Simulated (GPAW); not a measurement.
# W (Fm-3m) in GPAW: further runs

Runs on W. Level: LDA. Tasks: relaxation of cell and atoms.

Everything below comes from runs of GPAW 26.7.0. Logs are shortened: lines on timing, memory, paths and dates and some standing lists are left out, and cuts for length are marked. The log counts tension as positive stress, the text compression.

### Step 1. The structure

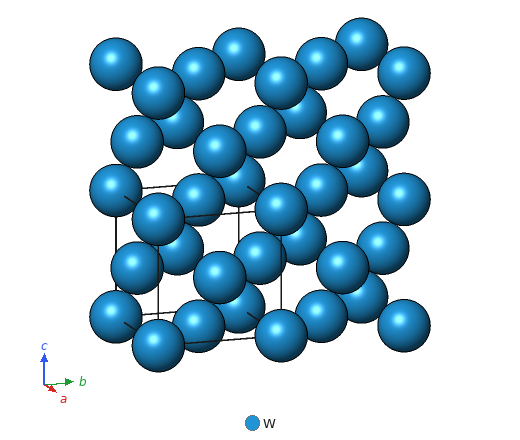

The structure, seen slightly off an axis (tungsten blue).

This isn't the form of W at room conditions, which is bcc.

### Step 2. Relaxation of cell and atoms, LDA, target pressure 10 GPa, at which the enthalpy is minimised

File run.py:

```python
from ase.filters import FrechetCellFilter
from ase.io import read, write
from ase.optimize import BFGS
from ase.units import GPa
from gpaw import GPAW, PW

atoms = read('W.xyz')

calc = GPAW(mode=PW(600),
            xc='LDA',
            kpts={'size': (11, 11, 11), 'gamma': True},
            occupations={'name': 'fermi-dirac', 'width': 0.05},
            nbands=16,
            convergence={'density': 1e-05, 'forces': 0.0001},
            maxiter=150,
            txt='gpaw.txt')
atoms.calc = calc
opt = BFGS(FrechetCellFilter(atoms, scalar_pressure=10 * GPa), trajectory='relax.traj', logfile='-')
done = opt.run(fmax=0.02, steps=60)
calc.write('gs.gpw')
write('result.traj', atoms)
print('Converged:', done)
print('Cell:', atoms.cell.cellpar().round(4))
print('Volume:', round(atoms.get_volume(), 4))
print(atoms.get_scaled_positions().round(5))
```

File W.xyz:

```xyz
1
Lattice="0.0000000000 2.0300000000 2.0300000000 2.0300000000 0.0000000000 2.0300000000 2.0300000000 2.0300000000 0.0000000000" Properties=species:S:1:pos:R:3 pbc="T T T"
W      0.0000000000      0.0000000000      0.0000000000
```

Potentials or basis: the program's PAW data sets (release 1.2.1) made for this functional, pw.

Started as:

```bash
> OMP_NUM_THREADS=1 python run.py
```

gpaw.txt:

```text
__  _  _
 | _ |_)|_||  |
 |__||  | ||/\| - 26.7.0

Input parameters:
  mode=PW(ecut=600.0),
  convergence={'density': 1e-05, 'forces': 0.0001},
  kpts=MonkhorstPack(size=(11, 11, 11), gamma=True),
  maxiter=150,
  nbands=16,
  occupations=Occupations(name='fermi-dirac', width=0.05),
  xc=XC(name='LDA')

Diagonalizing LCAO Hamiltonian
Converting LCAO to pw mode

       W

Atoms  # Å, Bohr magnetons
|   | symbol |        x |        y |        z |    initial magnetic moments |
|---|--------|----------|----------|----------|-----------------------------|
| 0 |      W | 0.000000 | 0.000000 | 0.000000 | ( 0.0000,  0.0000,  0.0000) |

Unit cell  # Å
| periodic |        x |        y |        z |  lengths |    angles |
|----------|----------|----------|----------|----------|-----------|
|      yes | 0.000000 | 2.030000 | 2.030000 | 2.870854 | 60.000000 |
|      yes | 2.030000 | 0.000000 | 2.030000 | 2.870854 | 60.000000 |
|      yes | 2.030000 | 2.030000 | 0.000000 | 2.870854 | 60.000000 |

Number of symmetries: 48
Symmetry operations  # r_c * U_cc + t_c -> r_c
|    | kind |            matrix            |
|----|------|------------------------------|
|  0 |  σ   |  1, 0, 0,  1, 0,-1,  1,-1, 0 |
|  1 |  C2  |  1, 0, 0,  1,-1, 0,  1, 0,-1 |
|  2 |  E   |  1, 0, 0,  0, 1, 0,  0, 0, 1 |
|  3 |  σ   |  1, 0, 0,  0, 0, 1,  0, 1, 0 |
|  4 |  C4  |  1, 0,-1,  1, 0, 0,  1,-1, 0 |
|  5 |  S6  |  1, 0,-1,  1,-1, 0,  1, 0, 0 |
|  6 |  σ   |  1, 0,-1,  0, 1,-1,  0, 0,-1 |
|  7 |  C3  |  1, 0,-1,  0, 0,-1,  0, 1,-1 |
|  8 |  S6  |  1,-1, 0,  1, 0, 0,  1, 0,-1 |
|  9 |  C4  |  1,-1, 0,  1, 0,-1,  1, 0, 0 |
| 10 |  C3  |  1,-1, 0,  0,-1, 1,  0,-1, 0 |
| 11 |  σ   |  1,-1, 0,  0,-1, 0,  0,-1, 1 |
| 12 |  σ   |  0, 1, 0,  1, 0, 0,  0, 0, 1 |
| 13 |  C4  |  0, 1, 0,  0, 1,-1, -1, 1, 0 |
| 14 |  C3  |  0, 1, 0,  0, 0, 1,  1, 0, 0 |
| 15 |  S6  |  0, 1, 0, -1, 1, 0,  0, 1,-1 |
| 16 |  C2  |  0, 1,-1,  1, 0,-1,  0, 0,-1 |
| 17 |  σ   |  0, 1,-1,  0, 1, 0, -1, 1, 0 |
| 18 |  S4  |  0, 1,-1,  0, 0,-1,  1, 0,-1 |
| 19 |  C4  |  0, 1,-1, -1, 1, 0,  0, 1, 0 |
| 20 |  C3  |  0, 0, 1,  1, 0, 0,  0, 1, 0 |
| 21 |  σ   |  0, 0, 1,  0, 1, 0,  1, 0, 0 |
[... 187 lines left out ...]
No gap
No difference between direct/indirect transitions

Stress tensor  # eV/Ang^3
|         x |         y |         z |
|-----------|-----------|-----------|
|  0.115612 |  0.000000 | -0.000000 |
|  0.000000 |  0.115612 | -0.000000 |
| -0.000000 | -0.000000 |  0.115612 |

Forces  # eV/Ang
|        x |       y |       z |
|----------|---------|---------|
| -0.00000 | 0.00000 | 0.00000 |  # W    0

Interpolating wave functions to new cell

       W

Atoms  # Å, Bohr magnetons
|   | symbol |         x |        y |        z |    initial magnetic moments |
|---|--------|-----------|----------|----------|-----------------------------|
| 0 |      W | -0.000000 | 0.000000 | 0.000000 | ( 0.0000,  0.0000,  0.0000) |

Unit cell  # Å
| periodic |         x |        y |        z |  lengths |    angles |
|----------|-----------|----------|----------|----------|-----------|
|      yes | -0.000000 | 1.945434 | 1.945434 | 2.751260 | 60.000000 |
|      yes |  1.945434 | 0.000000 | 1.945434 | 2.751260 | 60.000000 |
|      yes |  1.945434 | 1.945434 | 0.000000 | 2.751260 | 60.000000 |

Number of symmetries: 48
Symmetry operations  # r_c * U_cc + t_c -> r_c
|    | kind |            matrix            |
|----|------|------------------------------|
|  0 |  σ   |  1, 0, 0,  1, 0,-1,  1,-1, 0 |
|  1 |  C2  |  1, 0, 0,  1,-1, 0,  1, 0,-1 |
|  2 |  E   |  1, 0, 0,  0, 1, 0,  0, 0, 1 |
|  3 |  σ   |  1, 0, 0,  0, 0, 1,  0, 1, 0 |
|  4 |  C4  |  1, 0,-1,  1, 0, 0,  1,-1, 0 |
|  5 |  S6  |  1, 0,-1,  1,-1, 0,  1, 0, 0 |
|  6 |  σ   |  1, 0,-1,  0, 1,-1,  0, 0,-1 |
|  7 |  C3  |  1, 0,-1,  0, 0,-1,  0, 1,-1 |
|  8 |  S6  |  1,-1, 0,  1, 0, 0,  1, 0,-1 |
|  9 |  C4  |  1,-1, 0,  1, 0,-1,  1, 0, 0 |
| 10 |  C3  |  1,-1, 0,  0,-1, 1,  0,-1, 0 |
| 11 |  σ   |  1,-1, 0,  0,-1, 0,  0,-1, 1 |
| 12 |  σ   |  0, 1, 0,  1, 0, 0,  0, 0, 1 |
| 13 |  C4  |  0, 1, 0,  0, 1,-1, -1, 1, 0 |
| 14 |  C3  |  0, 1, 0,  0, 0, 1,  1, 0, 0 |
| 15 |  S6  |  0, 1, 0, -1, 1, 0,  0, 1,-1 |
| 16 |  C2  |  0, 1,-1,  1, 0,-1,  0, 0,-1 |
| 17 |  σ   |  0, 1,-1,  0, 1, 0, -1, 1, 0 |
| 18 |  S4  |  0, 1,-1,  0, 0,-1,  1, 0,-1 |
| 19 |  C4  |  0, 1,-1, -1, 1, 0,  0, 1, 0 |
| 20 |  C3  |  0, 0, 1,  1, 0, 0,  0, 1, 0 |
| 21 |  σ   |  0, 0, 1,  0, 1, 0,  1, 0, 0 |
[... 187 lines left out ...]
No gap
No difference between direct/indirect transitions

Stress tensor  # eV/Ang^3
|         x |         y |         z |
|-----------|-----------|-----------|
| -0.137970 | -0.000000 |  0.000000 |
| -0.000000 | -0.137970 |  0.000000 |
|  0.000000 |  0.000000 | -0.137970 |

Forces  # eV/Ang
|       x |        y |       z |
|---------|----------|---------|
| 0.00000 | -0.00000 | 0.00000 |  # W    0

Interpolating wave functions to new cell

       W

Atoms  # Å, Bohr magnetons
|   | symbol |         x |         y |         z |    initial magnetic moments |
|---|--------|-----------|-----------|-----------|-----------------------------|
| 0 |      W | -0.000000 | -0.000000 | -0.000000 | ( 0.0000,  0.0000,  0.0000) |

Unit cell  # Å
| periodic |        x |        y |         z |  lengths |    angles |
|----------|----------|----------|-----------|----------|-----------|
|      yes | 0.000000 | 1.968077 |  1.968077 | 2.783282 | 60.000000 |
|      yes | 1.968077 | 0.000000 |  1.968077 | 2.783282 | 60.000000 |
|      yes | 1.968077 | 1.968077 | -0.000000 | 2.783282 | 60.000000 |

Number of symmetries: 48
Symmetry operations  # r_c * U_cc + t_c -> r_c
|    | kind |            matrix            |
|----|------|------------------------------|
|  0 |  σ   |  1, 0, 0,  1, 0,-1,  1,-1, 0 |
|  1 |  C2  |  1, 0, 0,  1,-1, 0,  1, 0,-1 |
|  2 |  E   |  1, 0, 0,  0, 1, 0,  0, 0, 1 |
|  3 |  σ   |  1, 0, 0,  0, 0, 1,  0, 1, 0 |
|  4 |  C4  |  1, 0,-1,  1, 0, 0,  1,-1, 0 |
|  5 |  S6  |  1, 0,-1,  1,-1, 0,  1, 0, 0 |
|  6 |  σ   |  1, 0,-1,  0, 1,-1,  0, 0,-1 |
|  7 |  C3  |  1, 0,-1,  0, 0,-1,  0, 1,-1 |
|  8 |  S6  |  1,-1, 0,  1, 0, 0,  1, 0,-1 |
|  9 |  C4  |  1,-1, 0,  1, 0,-1,  1, 0, 0 |
| 10 |  C3  |  1,-1, 0,  0,-1, 1,  0,-1, 0 |
| 11 |  σ   |  1,-1, 0,  0,-1, 0,  0,-1, 1 |
| 12 |  σ   |  0, 1, 0,  1, 0, 0,  0, 0, 1 |
| 13 |  C4  |  0, 1, 0,  0, 1,-1, -1, 1, 0 |
| 14 |  C3  |  0, 1, 0,  0, 0, 1,  1, 0, 0 |
| 15 |  S6  |  0, 1, 0, -1, 1, 0,  0, 1,-1 |
| 16 |  C2  |  0, 1,-1,  1, 0,-1,  0, 0,-1 |
| 17 |  σ   |  0, 1,-1,  0, 1, 0, -1, 1, 0 |
| 18 |  S4  |  0, 1,-1,  0, 0,-1,  1, 0,-1 |
| 19 |  C4  |  0, 1,-1, -1, 1, 0,  0, 1, 0 |
| 20 |  C3  |  0, 0, 1,  1, 0, 0,  0, 1, 0 |
| 21 |  σ   |  0, 0, 1,  0, 1, 0,  1, 0, 0 |
[... 187 lines left out ...]
No gap
No difference between direct/indirect transitions

Stress tensor  # eV/Ang^3
|         x |         y |         z |
|-----------|-----------|-----------|
| -0.057110 | -0.000000 |  0.000000 |
| -0.000000 | -0.057110 | -0.000000 |
|  0.000000 | -0.000000 | -0.057110 |

Forces  # eV/Ang
|        x |       y |       z |
|----------|---------|---------|
| -0.00000 | 0.00000 | 0.00000 |  # W    0

Interpolating wave functions to new cell

       W

Atoms  # Å, Bohr magnetons
|   | symbol |         x |         y |         z |    initial magnetic moments |
|---|--------|-----------|-----------|-----------|-----------------------------|
| 0 |      W | -0.000000 | -0.000000 | -0.000000 | ( 0.0000,  0.0000,  0.0000) |

Unit cell  # Å
| periodic |        x |        y |         z |  lengths |    angles |
|----------|----------|----------|-----------|----------|-----------|
|      yes | 0.000000 | 1.966535 |  1.966535 | 2.781100 | 60.000000 |
|      yes | 1.966535 | 0.000000 |  1.966535 | 2.781100 | 60.000000 |
|      yes | 1.966535 | 1.966535 | -0.000000 | 2.781100 | 60.000000 |

Number of symmetries: 48
Symmetry operations  # r_c * U_cc + t_c -> r_c
|    | kind |            matrix            |
|----|------|------------------------------|
|  0 |  σ   |  1, 0, 0,  1, 0,-1,  1,-1, 0 |
|  1 |  C2  |  1, 0, 0,  1,-1, 0,  1, 0,-1 |
|  2 |  E   |  1, 0, 0,  0, 1, 0,  0, 0, 1 |
|  3 |  σ   |  1, 0, 0,  0, 0, 1,  0, 1, 0 |
|  4 |  C4  |  1, 0,-1,  1, 0, 0,  1,-1, 0 |
|  5 |  S6  |  1, 0,-1,  1,-1, 0,  1, 0, 0 |
|  6 |  σ   |  1, 0,-1,  0, 1,-1,  0, 0,-1 |
|  7 |  C3  |  1, 0,-1,  0, 0,-1,  0, 1,-1 |
|  8 |  S6  |  1,-1, 0,  1, 0, 0,  1, 0,-1 |
|  9 |  C4  |  1,-1, 0,  1, 0,-1,  1, 0, 0 |
| 10 |  C3  |  1,-1, 0,  0,-1, 1,  0,-1, 0 |
| 11 |  σ   |  1,-1, 0,  0,-1, 0,  0,-1, 1 |
| 12 |  σ   |  0, 1, 0,  1, 0, 0,  0, 0, 1 |
| 13 |  C4  |  0, 1, 0,  0, 1,-1, -1, 1, 0 |
| 14 |  C3  |  0, 1, 0,  0, 0, 1,  1, 0, 0 |
| 15 |  S6  |  0, 1, 0, -1, 1, 0,  0, 1,-1 |
| 16 |  C2  |  0, 1,-1,  1, 0,-1,  0, 0,-1 |
| 17 |  σ   |  0, 1,-1,  0, 1, 0, -1, 1, 0 |
| 18 |  S4  |  0, 1,-1,  0, 0,-1,  1, 0,-1 |
| 19 |  C4  |  0, 1,-1, -1, 1, 0,  0, 1, 0 |
| 20 |  C3  |  0, 0, 1,  1, 0, 0,  0, 1, 0 |
| 21 |  σ   |  0, 0, 1,  0, 1, 0,  1, 0, 0 |
[... 128 lines left out ...]
convergence criteria:
- Maximum integral of absolute [dens]ity change: 1e-05 electrons / valence electron
- Maximum change in the atomic [forces] across last 2 cycles: 0.0001 eV/Ang OR
Maximum error relative to the maximum force is below inf
- Maximum [total energy] change in last 3 cyles: 0.0005 eV / valence electron
- Maximum integral of absolute [eigenst]ate change: 4e-08 eV^2 / valence electron
maximum number of iterations: 150

SCF iterations
|iter     | |      energy | eigst |  dens |force |
|---------|-|-------------|-------|-------|------|
|iter:   1| |  -12.309799 | -3.43 |       |      |
|iter:   2| |  -12.309774 | -6.66 | -2.98 |      |
|iter:   3| |  -12.309651c| -5.58 | -3.02 |      |
|iter:   4| |  -12.309651c| -7.32 | -3.95 |      |
|iter:   5| |  -12.309651c| -8.72c| -4.28 |      |
|iter:   6| |  -12.309651c| -9.57c| -5.58c|      |
|iter:   7| |  -12.309651c|-10.12c| -5.93c|-26.19c|

Converged in 7 steps
Energy contributions relative to reference atoms: (reference = -438516.106214)

Energy contributions:
  Kinetic:          13.509406
  Coulomb:         -13.629545
  Zero:             -0.071330
  External:          0.000000
  Xc:              -12.113766
  Entropy:          -0.008831
  Spinorbit:         0.000000
  ----------------------------
  Free energy:     -12.314066
  Extrapolated:    -12.309651

dipole moment: (-14.707260, -14.707260, -14.707260)  # |e|*Ang

Fermi level: 14.449
Eigenvalues  # (at kpt = [0.000, 0.000, 0.000])
| band index |      eig [eV] | occ [0-2] |
|------------|---------------|-----------|
|          0 |       -58.800 |     2.000 |
|          1 |       -22.566 |     2.000 |
|          2 |       -22.566 |     2.000 |
|          3 |       -22.566 |     2.000 |
|          4 |         5.230 |     2.000 |
|          5 |        13.827 |     2.000 |
[... 11 lines left out ...]
No gap
No difference between direct/indirect transitions

Stress tensor  # eV/Ang^3
|         x |         y |         z |
|-----------|-----------|-----------|
| -0.062294 |  0.000000 |  0.000000 |
|  0.000000 | -0.062294 |  0.000000 |
|  0.000000 |  0.000000 | -0.062294 |

Forces  # eV/Ang
|       x |       y |        z |
|---------|---------|----------|
| 0.00000 | 0.00000 | -0.00000 |  # W    0

# Writing to gs.gpw (mode='')
```

Wall time 25 s (1 thread of Arm Neoverse V2, shared host); peak memory 0.16 GiB.

What came out:

| Property | Result |
| --- | --- |
| Free energy | -12.3141 eV |
| Relaxed volume | 15.21 Å³/atom |
| Relaxed cell | a = 2.781 Å, b = 2.781 Å, c = 2.781 Å, α = 60.00°, β = 60.00°, γ = 60.00° |
| Space group after relaxing (to 0.05 Å) | Fm-3m (No. 225) |
| Energy change on relaxing (the enthalpy is what falls) | -50.7 meV/atom |
| Ionic steps | 4 |
| Pressure after relaxing | 10.0 GPa |
| Band gap on the k mesh | none (metal or under the smearing width) |

The path:
```
step  energy change (eV)  largest force (eV/Å)  pressure (GPa)  volume (Å³)
   1              0.0000                0.0000          -18.52        16.73
   2             -0.0024                0.0000           22.11        14.73
   3             -0.0528                0.0000            9.15        15.25
   4             -0.0507                0.0000            9.98        15.21
```

Final structure:
```yaml
crystal:
  lattice:
    - [0.00000, 1.96653, 1.96653]
    - [1.96653, 0.00000, 1.96653]
    - [1.96653, 1.96653, 0.00000]
  atoms:
    - { symbol: W, position: [0.00000, 0.00000, 0.00000] }
```

Caveat: the grids may change between steps.

[end of part 1 of 2]
